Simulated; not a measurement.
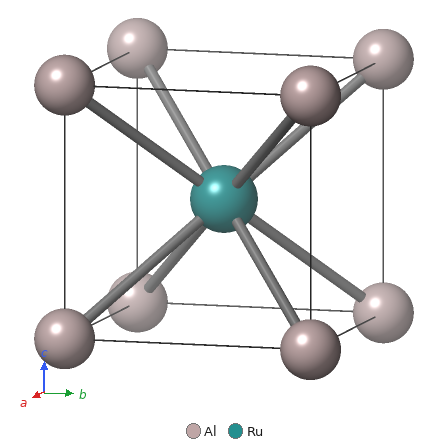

System: AlRu, space group Pm-3m (No. 221). The picture shows the conventional cell.

The given structure:
```yaml
crystal:
  lattice:
    - [2.98250, 0.00000, 0.00000]
    - [0.00000, 2.98250, 0.00000]
    - [0.00000, 0.00000, 2.98250]
  atoms:
    - { symbol: Al, position: [0.00000, 0.00000, 0.00000] }
    - { symbol: Ru, position: [0.50000, 0.50000, 0.50000] }
```

One of the inputs:
```
crystal:
  lattice:
    - [2.933463536, 0.0, 0.0]
    - [0.0, 2.933463536, 0.0]
    - [0.0, 0.0, 2.933463536]
  atoms:
    - { symbol: Al, position: [0.0, 0.0, 0.0] }
    - { symbol: Ru, position: [0.5, 0.5, 0.5] }
basis:
  ecutwfc: 500
kpoints:
  mp_grid: { grid: [14, 14, 14] }
hamiltonian:
  xc: r2scan
scf:
  occupations: { method: gaussian, width: 0.1 }
output:
  forces: true
  stress: true
  eigenvalues: true
relax:
  adjacent_minimum: "off"
  f_tol: 0.008
  max_steps: 50
  cell: { stress_tol: 0.08, p_target: 12.0 }
```

Launched with:
```bash
dft run input.yaml --threads 1 --pin off --max-ram 2560MiB --backend cpu --events-out ev --progress --plain --runs-dir out
```

How it was computed, with an electronic-structure code: volume, enthalpy and cell of a crystal along a series of hydrostatic pressures at zero temperature, keeping its symmetry; changes are against the given cell; the k mesh follows the cell and the gap; plane waves with PAW datasets, Γ-centred k mesh. Level: r2SCAN, no spin polarisation.

```json
{"setting": "wave cutoff", "value": "500 eV"}
{"setting": "occupations", "value": "Gaussian"}
{"setting": "k mesh at zero pressure", "value": "14×14×14"}
{"setting": "smearing width at zero pressure", "value": "0.1 eV"}
```

The change of b equals the change of a; the change of c equals the change of a.

Describe the result: the volume change and change of a against applied pressure. The applied pressure takes the values −1, 0, 1, 4, 12, 25, 50, 90 GPa.

The volume change falls from 0.47 % at applied pressure −1 GPa to −21.51 % at 90 GPa. The change of a falls from 0.16 % at applied pressure −1 GPa to −7.76 % at 90 GPa. The solid is metallic at every point.

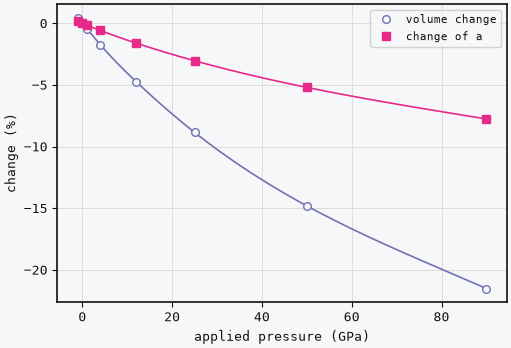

Limits of the calculation: far from the equilibrium volume.

Cost: 8 timed runs behind this (inputs of 2 atoms) needed 14 to 63 s of wall time each (median 44 s), on one thread of AMD EPYC (Zen 3) or Arm Neoverse V1. Of these: r2SCAN cell relaxation, 14 s. The hosts were shared with other jobs. The program was a development build.
